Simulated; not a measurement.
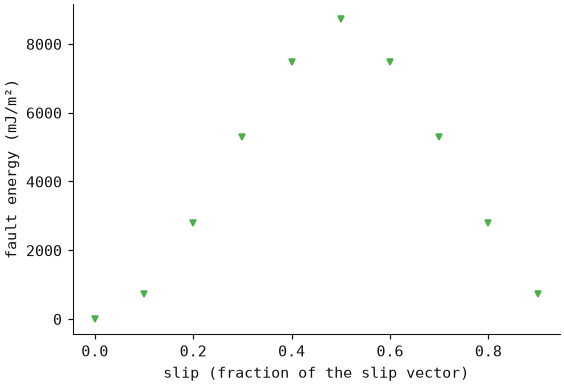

Plotted: fault energy against slip for TiO₂, space group I4_1/amd (No. 141).

Starting cell:
```yaml
crystal:
  lattice:
    - [-3.77067, 0.00000, 0.00000]
    - [0.00000, -3.77067, 0.00000]
    - [0.00000, 0.00000, 9.54634]
  atoms:
    - { symbol: Ti, position: [0.00000, 0.00000, 0.87500] }
    - { symbol: Ti, position: [0.50000, 0.50000, 0.37500] }
    - { symbol: Ti, position: [0.50000, 0.00000, 0.62500] }
    - { symbol: Ti, position: [0.00000, 0.50000, 0.12500] }
    - { symbol: O, position: [0.50000, 0.50000, 0.58262] }
    - { symbol: O, position: [0.00000, 0.00000, 0.08262] }
    - { symbol: O, position: [0.50000, 0.00000, 0.83262] }
    - { symbol: O, position: [0.00000, 0.50000, 0.33262] }
    - { symbol: O, position: [0.50000, 0.00000, 0.41738] }
    - { symbol: O, position: [0.00000, 0.50000, 0.91738] }
    - { symbol: O, position: [0.00000, 0.00000, 0.66738] }
    - { symbol: O, position: [0.50000, 0.50000, 0.16738] }
```

How it was computed, with an electronic-structure code: rigid slide of a crystal across a plane by tilting cell vector c, one fault a cell, unrelaxed, by plane-wave density functional theory with PAW datasets, free energies less that of the undisturbed cell; scalar-relativistic. Level: PBEsol, no spin polarisation.

wave cutoff 420 eV; k mesh 7×7×3; occupations Gaussian; smearing width 0.05 eV; k shift (0, 0, 0) (mesh steps); start relaxed; height of the cut 0 (fraction of cell vector c); slip vector (0, 1) (multiples of cell vectors a and b).

The points at slip 0.6, 0.7, 0.8 and 0.9 follow from computed ones by symmetry.

From this curve and the settings, what does the calculation give for the shear traction and gap on the k mesh at the same points?

The shear traction goes from 0 GPa at slip 0.0 to −39 GPa at 0.9, not monotonically, with a high of 65 GPa at 0.3 and a low of −65 GPa at 0.7. The gap on the k mesh is zero at slip 0.4, 0.5 and 0.6 and open elsewhere, at most 2.104 eV at 0.0.

```
slip (fraction of the slip vector)  shear traction (GPa)  gap on the k mesh (eV)
                               0.0                     0                   2.104
                               0.1                    39                   1.947
                               0.2                    65                   0.931
                               0.3                    65                   0.062
                               0.4                    49                   0.000
                               0.5                     0                   0.000
                               0.6                   -49                   0.000
                               0.7                   -65                   0.062
                               0.8                   -65                   0.931
                               0.9                   -39                   1.947
```

Caveats: gap closes along the scan on a mesh chosen for the insulator; no spin polarisation, a magnetic state may lie lower; odd k mesh can miss points on the zone edge.

Cost: 6 of the runs behind this (PBEsol single point; inputs of 12 atoms) took 6.5 to 18 s of wall time each (median 12 s), on 2 threads of Intel Xeon Platinum 8259CL (Skylake/Cascade Lake). Launch command: `dft run input.yaml --threads 2 --pin off --max-ram 5120MiB --backend cpu --events-out ev --progress --plain --runs-dir out`. The hosts were shared, so the times are rough. The program was a development build.
